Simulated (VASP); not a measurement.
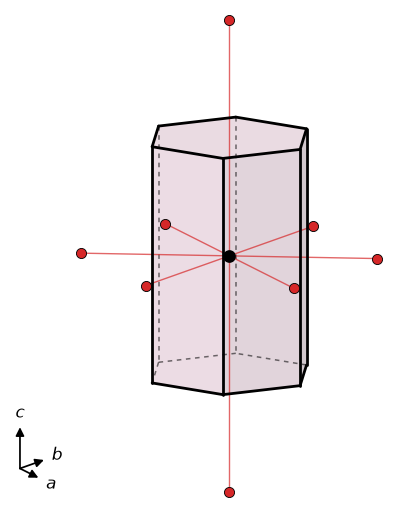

For ZnSe, an entry of the Crystallography Open Database, as set up for an electronic-structure calculation: the Wigner–Seitz cell of the crystal's lattice, with lines to the lattice points that define its faces. All values are computed from the atomic coordinates in the standard setting (tolerance 0.002 Å).

a = 3.980 Å, b = 3.980 Å, c = 6.530 Å, α = 90.00°, β = 90.00°, γ = 120.00°; lattice centring P.

> What is the cell's combinatorial type?

A hexagonal prism: 8 faces (6 with 4 edges, 2 with 6 edges), 18 edges, 12 vertices. Its volume is that of the primitive cell, 89.6 Å³.

> Which lattice vectors do the faces bisect?

```tsv
example	length (Å)	faces	edges of each	area (Å²)
a + b	3.98	6	4	15.0
c	6.53	2	6	13.7
```

Cost: the PBE single point behind this (4 atoms in its input) needed 62 s of wall time on one MPI rank of Intel Xeon Platinum 8488C (Sapphire Rapids). Launch command: `mpirun -np 1 vasp_std > vasp.out`. The host was shared with other jobs, which can slow a run.
